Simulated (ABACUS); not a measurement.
Band-structure run of Ag2O (part 1 of 2)

System: Ag2O (6 atoms in the cell).
Method: Kohn-Sham DFT of a periodic cell, LDA, GBRV ultrasoft 1.5 LDA, no spin polarisation (ABACUS 3.10.1).

The structure derives from an entry of the Crystallography Open Database. It belongs to a series of runs on one base structure; here: bands on the converged density.

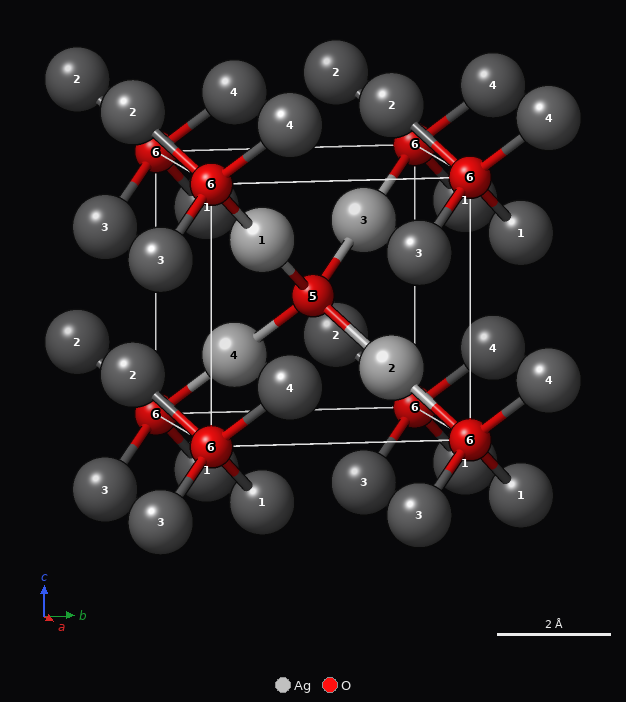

The structure as given in the input (ball-and-stick view of the cell of the calculation, seen slightly off an axis; neighbours outside the cell are drawn fainter; atoms are numbered from 1 in the order of the input). An atom can appear more than once, as a periodic image. Near neighbours in the periodic cell (some may lie outside the picture): Ag has 2 O at 2.04 Å; O has 4 Ag at 2.04 Å.

Input file:
```
INPUT_PARAMETERS
suffix              Ag2O
calculation         nscf
basis_type          pw
pseudo_dir          ./
symmetry            -1
dft_functional      pz
ecutwfc             40.0
pseudo_rcut         10
nspin               1
nbands              59
ks_solver           dav
smearing_method     fd
smearing_sigma      0.00367493
scf_thr             1e-08
scf_nmax            100
mixing_type         broyden
mixing_beta         0.7
ecutrho             320.0
init_chg            file
pw_diag_thr         1e-07
out_band            1
kpar                4
```

File STRU:
```
ATOMIC_SPECIES
Ag 107.8682 ag_lda_v1.4.uspp.F.UPF
O 15.9990 o_lda_v1.2.uspp.F.UPF

LATTICE_CONSTANT
1.8897261246

LATTICE_VECTORS
4.7180000000 0.0000000000 0.0000000000
0.0000000000 4.7180000000 0.0000000000
0.0000000000 0.0000000000 4.7180000000

ATOMIC_POSITIONS
Direct

Ag
0.0
4
0.7500000000 0.2500000000 0.7500000000 1 1 1
0.7500000000 0.7500000000 0.2500000000 1 1 1
0.2500000000 0.7500000000 0.7500000000 1 1 1
0.2500000000 0.2500000000 0.2500000000 1 1 1

O
0.0
2
0.5000000000 0.5000000000 0.5000000000 1 1 1
0.0000000000 0.0000000000 0.0000000000 1 1 1
```

File KPT:
```
K_POINTS
8
Line
0.00000000 0.00000000 0.00000000 6 // G
0.00000000 0.50000000 0.00000000 6 // X
0.50000000 0.50000000 0.00000000 6 // M
0.00000000 0.00000000 0.00000000 6 // G
0.50000000 0.50000000 0.50000000 6 // R
0.00000000 0.50000000 0.00000000 1 // X
0.50000000 0.50000000 0.00000000 6 // M
0.50000000 0.50000000 0.50000000 1 // R
```

Hardware: 4 threads of Intel Xeon @ 2.50GHz (Skylake/Cascade Lake), 189 GiB of memory available, shared host.

Launch command:
```bash
OMP_NUM_THREADS=1 mpirun -np 4 abacus > log
```

The program's output:
```
ABACUS v3.10.1

               Atomic-orbital Based Ab-initio Computation at UStc

 ------------------------------------------------------------------------------------

 READING GENERAL INFORMATION
                           global_out_dir = OUT.Ag2O/
                           global_in_card = INPUT
                               pseudo_dir = ./
                              orbital_dir =
                                    DSIZE = 4
                                    GSIZE = 1

 READING UNITCELL INFORMATION
                                    ntype = 2
                  lattice constant (Bohr) = 1.88973
              lattice constant (Angstrom) = 1

 READING ATOM TYPE 1
                               atom label = Ag
                      L=0, number of zeta = 1
                      L=1, number of zeta = 1
                      L=2, number of zeta = 1
             number of atom for this type = 4

 READING ATOM TYPE 2
                               atom label = O
                      L=0, number of zeta = 1
                      L=1, number of zeta = 1
                      L=2, number of zeta = 1
             number of atom for this type = 2

                        TOTAL ATOM NUMBER = 6
DIRECT COORDINATES
    atom                   x                   y                   z     mag                  vx                  vy                  vz
taud_Ag1            0.7500000000        0.2500000000        0.7500000000  0.0000        0.0000000000        0.0000000000        0.0000000000
taud_Ag2            0.7500000000        0.7500000000        0.2500000000  0.0000        0.0000000000        0.0000000000        0.0000000000
taud_Ag3            0.2500000000        0.7500000000        0.7500000000  0.0000        0.0000000000        0.0000000000        0.0000000000
taud_Ag4            0.2500000000        0.2500000000        0.2500000000  0.0000        0.0000000000        0.0000000000        0.0000000000
taud_O1            0.5000000000        0.5000000000        0.5000000000  0.0000        0.0000000000        0.0000000000        0.0000000000
taud_O2            0.0000000000        0.0000000000        0.0000000000  0.0000        0.0000000000        0.0000000000        0.0000000000

                          Volume (Bohr^3) = 708.713
                             Volume (A^3) = 105.02

 Lattice vectors: (Cartesian coordinate: in unit of a_0)
               +4.718                  +0                  +0
                   +0              +4.718                  +0
                   +0                  +0              +4.718
 Reciprocal vectors: (Cartesian coordinate: in unit of 2 pi/a_0)
            +0.211954                  -0                  +0
                   -0           +0.211954                  -0
                   +0                  -0           +0.211954
 The esolver type has been set to : ksdft_pw

                PAO radial cut off (Bohr) = 10

 Read in pseudopotential file is ag_lda_v1.4.uspp.F.UPF
                     pseudopotential type = US
          exchange-correlation functional = PZ
                 nonlocal core correction = 1
                        valence electrons = 19
                                     lmax = 2
                           number of zeta = 5
                     number of projectors = 6
                           L of projector = 0
                           L of projector = 0
                           L of projector = 1
                           L of projector = 1
                           L of projector = 2
                           L of projector = 2
                PAO radial cut off (Bohr) = 10

 Read in pseudopotential file is o_lda_v1.2.uspp.F.UPF
                     pseudopotential type = US
          exchange-correlation functional = PZ
                 nonlocal core correction = 1
                        valence electrons = 6
                                     lmax = 2
                           number of zeta = 2
                     number of projectors = 5
                           L of projector = 0
                           L of projector = 0
                           L of projector = 1
                           L of projector = 1
                           L of projector = 2
     initial pseudo atomic orbital number = 60

 SETUP THE ELECTRONS NUMBER
            electron number of element Ag = 19
      total electron number of element Ag = 76
             electron number of element O = 6
       total electron number of element O = 12
            AUTOSET number of electrons:  = 88
                           occupied bands = 44
                                   NBANDS = 59
                                   NLOCAL = 54

%%%%%%%%%%%%%%%%%%%%%%%%%%%%%%%%%%%%%%%%%%%%%%%%%%%%%%%%%%%%%%%%%%%%%%%%%%%%%%%%%%%%%%%%%%%%%%%%%%%%%%%%%%
 Warning: the number of valence electrons in pseudopotential > 11 for Ag: [Kr] 4d10 5s1
 Pseudopotentials with additional electrons can yield (more) accurate outcomes, but may be less efficient.
 If you're confident that your chosen pseudopotential is appropriate, you can safely ignore this warning.
%%%%%%%%%%%%%%%%%%%%%%%%%%%%%%%%%%%%%%%%%%%%%%%%%%%%%%%%%%%%%%%%%%%%%%%%%%%%%%%%%%%%%%%%%%%%%%%%%%%%%%%%%%

 SETUP THE PLANE WAVE BASIS
 energy cutoff for charge/potential (unit:Ry) = 160
            fft grid for charge/potential = [ 36, 36, 36 ]
                        fft grid division = [ 1, 1, 1 ]
        big fft grid for charge/potential = [ 54, 54, 54 ]
                                     nbxx = 157464
                                     nrxx = 46656

 SETUP PLANE WAVES FOR CHARGE/POTENTIAL
                    number of plane waves = 24207
                         number of sticks = 1005

 PARALLEL PW FOR CHARGE/POTENTIAL
     PROC   COLUMNS(POT)             PW
        1           1005          24207
 --------------- sum -------------------
        1           1005          24207
                            number of |g| = 271
                                  max |g| = 14.4657
                                  min |g| = 0

 energy cutoff for dense charge/potential (unit:Ry) = 320
      fft grid for dense charge/potential = [ 54, 54, 54 ]
                                     nrxx = 157464

 SETUP PLANE WAVES FOR dense CHARGE/POTENTIAL
                    number of plane waves = 68507
                         number of sticks = 2025

 PARALLEL PW FOR dense CHARGE/POTENTIAL
     PROC   COLUMNS(POT)             PW
        1           2025          68507
 --------------- sum -------------------
        1           2025          68507
                            number of |g| = 539
                                  max |g| = 28.9314
                                  min |g| = 0

----------- Double Check Mixing Parameters Begin ------------
mixing_type: broyden
mixing_beta: 0.7
mixing_gg0: 1
mixing_gg0_min: 0.1
mixing_ndim: 8
----------- Double Check Mixing Parameters End ------------

 SETUP K-POINTS
                                    nspin = 1
                                   nkstot = 38
K-POINTS DIRECT COORDINATES
 KPOINTS    DIRECT_X    DIRECT_Y    DIRECT_Z  WEIGHT
       1  0.00000000  0.00000000  0.00000000  1.0000
       2  0.00000000  0.08333333  0.00000000  1.0000
       3  0.00000000  0.16666667  0.00000000  1.0000
       4  0.00000000  0.25000000  0.00000000  1.0000
       5  0.00000000  0.33333333  0.00000000  1.0000
       6  0.00000000  0.41666667  0.00000000  1.0000
       7  0.00000000  0.50000000  0.00000000  1.0000
       8  0.08333333  0.50000000  0.00000000  1.0000
       9  0.16666667  0.50000000  0.00000000  1.0000
      10  0.25000000  0.50000000  0.00000000  1.0000
      11  0.33333333  0.50000000  0.00000000  1.0000
      12  0.41666667  0.50000000  0.00000000  1.0000
      13  0.50000000  0.50000000  0.00000000  1.0000
      14  0.41666667  0.41666667  0.00000000  1.0000
      15  0.33333333  0.33333333  0.00000000  1.0000
      16  0.25000000  0.25000000  0.00000000  1.0000
      17  0.16666667  0.16666667  0.00000000  1.0000
      18  0.08333333  0.08333333  0.00000000  1.0000
      19  0.00000000  0.00000000  0.00000000  1.0000
      20  0.08333333  0.08333333  0.08333333  1.0000
      21  0.16666667  0.16666667  0.16666667  1.0000
      22  0.25000000  0.25000000  0.25000000  1.0000
      23  0.33333333  0.33333333  0.33333333  1.0000
      24  0.41666667  0.41666667  0.41666667  1.0000
      25  0.50000000  0.50000000  0.50000000  1.0000
      26  0.41666667  0.50000000  0.41666667  1.0000
      27  0.33333333  0.50000000  0.33333333  1.0000
      28  0.25000000  0.50000000  0.25000000  1.0000
      29  0.16666667  0.50000000  0.16666667  1.0000
      30  0.08333333  0.50000000  0.08333333  1.0000
[... 8 further k points ...]

           k-point number in this process = 10
       minimum distributed K point number = 9

[... K-POINTS CARTESIAN COORDINATES: 10 rows ...]

[... K-POINTS DIRECT COORDINATES: 10 rows ...]

 SETUP PLANE WAVES FOR WAVE FUNCTIONS
     energy cutoff for wavefunc (unit:Ry) = 40
              fft grid for wave functions = [ 36, 36, 36 ]
                    number of plane waves = 3695
                         number of sticks = 293

 PARALLEL PW FOR WAVE FUNCTIONS
     PROC   COLUMNS(POT)             PW
        1            293           3695
 --------------- sum -------------------
        1            293           3695

 SETUP NONLOCAL PSEUDOPOTENTIALS IN PLANE WAVE BASIS
 Ag non-local projectors:
 projector 1 L=0
 projector 2 L=0
 projector 3 L=1
 projector 4 L=1
 projector 5 L=2
 projector 6 L=2
 O non-local projectors:
 projector 1 L=0
 projector 2 L=0
 projector 3 L=1
 projector 4 L=1
 projector 5 L=2
      TOTAL NUMBER OF NONLOCAL PROJECTORS = 98

 Init Non-Local PseudoPotential table :
 Init Non-Local-Pseudopotential done.

                                     npwx = 3038

 Make real space PAO into reciprocal space.
       max mesh points in Pseudopotential = 767
     dq(describe PAO in reciprocal space) = 0.01
                                    max q = 763

 number of pseudo atomic orbitals for Ag is 5
WARNING: norm of atomic wavefunction # 4 of atomic type Ag is 0.999969, renormalized
WARNING: norm of atomic wavefunction # 5 of atomic type Ag is 0.997569, renormalized

 number of pseudo atomic orbitals for O is 2

 -------------------------------------------
 NONSELF-CONSISTENT
 -------------------------------------------
                                 init_chg = file
 try to read charge from file
 Read in the charge density: OUT.Ag2O//Ag2O-CHARGE-DENSITY.restart

 PW ALGORITHM --------------- ION=   1  ELEC=   1--------------------------------

 k(1/38) Iter steps (avg)=11 threshold=1e-07

 k(2/38) Iter steps (avg)=11 threshold=1e-07

 k(3/38) Iter steps (avg)=13 threshold=1e-07
 k(4/38) Iter steps (avg)=12 threshold=1e-07

 k(5/38) Iter steps (avg)=11 threshold=1e-07
 k(6/38) Iter steps (avg)=13 threshold=1e-07
 k(7/38) Iter steps (avg)=11 threshold=1e-07
 k(8/38) Iter steps (avg)=11 threshold=1e-07
 k(9/38) Iter steps (avg)=12 threshold=1e-07
 k(10/38) Iter steps (avg)=11 threshold=1e-07
[... levels at 10 k points of this process ...]

 Density error is 0.00000000000
                          Error Threshold = 1.00000000000e-07
----------------------------------------------------------
     Energy           Rydberg                 eV
----------------------------------------------------------
 E_KohnSham     -1247.0585806314     -16967.1024363794
 E_KS(sigma->0) -1247.0578724390     -16967.0928009271
 E_Harris       -1247.0585806314     -16967.1024363794
 E_band         -99.9660410319       -1360.1077645362
 E_one_elec     -674.9897759342      -9183.7070444481
 E_Hartree      369.3608316857       5025.4119289445
 E_xc           -128.4549481689      -1747.7192313922
 E_Ewald        -812.9732718291      -11061.0688185790
 E_entropy(-TS) -0.0014163848        -0.0192709045
 E_descf        0.0000000000         0.0000000000
 E_exx          0.0000000000         0.0000000000
 E_Fermi        0.7808818375         10.6244424541
----------------------------------------------------------

 charge density convergence is achieved
 final etot is -16967.102436 eV
 EFERMI = 10.624442454 eV
```
